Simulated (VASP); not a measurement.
System: AlGaN₂, space group P3m1, 4 atoms in the cell.

```cif
data_structure
_symmetry_space_group_name_H-M 'P3m1'
_symmetry_Int_Tables_number 156
_cell_length_a 3.1453
_cell_length_b 3.1453
_cell_length_c 5.0969
_cell_angle_alpha 90.000
_cell_angle_beta 90.000
_cell_angle_gamma 120.000
_cell_volume 43.67
loop_
_atom_site_label
_atom_site_type_symbol
_atom_site_symmetry_multiplicity
_atom_site_Wyckoff_symbol
_atom_site_fract_x
_atom_site_fract_y
_atom_site_fract_z
_atom_site_occupancy
Ga1 Ga 1 c 0.66667 0.33333 0.49717 1
Al1 Al 1 a 0.00000 0.00000 0.99926 1
N1 N 1 a 0.00000 0.00000 0.62816 1
N2 N 1 c 0.66667 0.33333 0.11180 1
```

Computed with VASP: PBE-EpsX, a hybrid whose share of exact exchange is set to 1/ε∞, VASP PAW PBE potentials, release 64 (Ga_d, Al, N), no spin polarisation, no spin-orbit coupling, 6×6×4 k mesh, 520 eV cutoff, Gaussian smearing of 0.02 eV.

Predict the main features of the band structure. The path is Γ–M–K–Γ–A–L–H–A|L–M|K–H.

The bands leave a gap. The gap along this path is 4.48 eV and direct: both edges lie at Γ. Two bands meet at the valence-band top at Γ: it is doubly degenerate (spin aside). The next level lies only 0.13 eV lower. The top valence band spans 2.8 eV and the lowest conduction band 3.9 eV. The direct gaps are 4.48 eV at Γ, 9.36 eV at K and 7.80 eV at M.

The PAW data sets were made with another functional. The cell comes from a database of computed structures, and whether it is the stable form of this composition wasn't checked. The cell was derived from a database entry in an earlier step, so it needn't be the measured one.

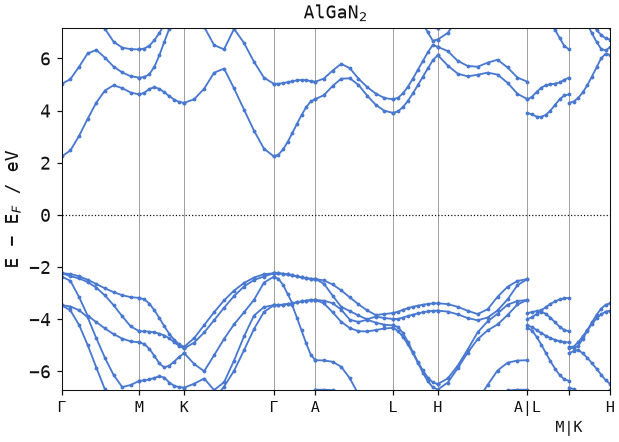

Band structure. Energies are counted from the Fermi level, put mid-gap where there is a gap.

Cost: the PBE-EpsX band structure behind this (4 atoms in its input) took 77 min on one MPI rank of Intel Xeon 6975P-C (Granite Rapids). The command was `mpirun -np 1 vasp_std > vasp.out`. The host was shared, so the time is rough.
